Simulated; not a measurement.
System: KCl (space group Fm-3m).

Method: plane-wave DFT, no spin polarisation; energies at scaled volumes of the given cell, shape and fractions fixed, counted from the fit's minimum, third-order Birch-Murnaghan fit. All runs: no spin polarisation.

- k mesh: 4×4×4
- occupations: Fermi–Dirac
- smearing width: 0.05 eV
- potentials: built-in PAW
- wave cutoff: 420 eV
- density cutoff: 1680 eV

Predict the energy against volume, with one curve for each functional. The cases: PBE0; HSE06.

The fitted equilibrium volumes, smallest first, are PBE0 31.879, HSE06 31.931 Å³/atom. The fitted bulk moduli, smallest first, are PBE0 17.2, HSE06 17.2 GPa.

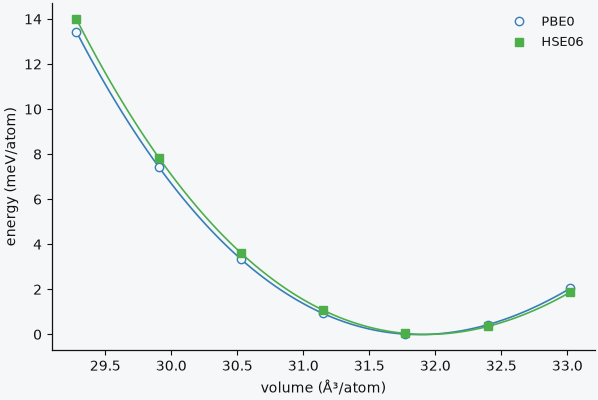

Keep in mind: coarse k mesh.

Timing: 16 timed runs behind this (inputs of 2 atoms) needed 3.6 to 67 s of wall time each (median 7.2 s), on 2 threads of AMD EPYC 7R13 (Zen 3), plus one NVIDIA H100 GPU for 14 of the runs. The hosts were shared, and the program was a development build.
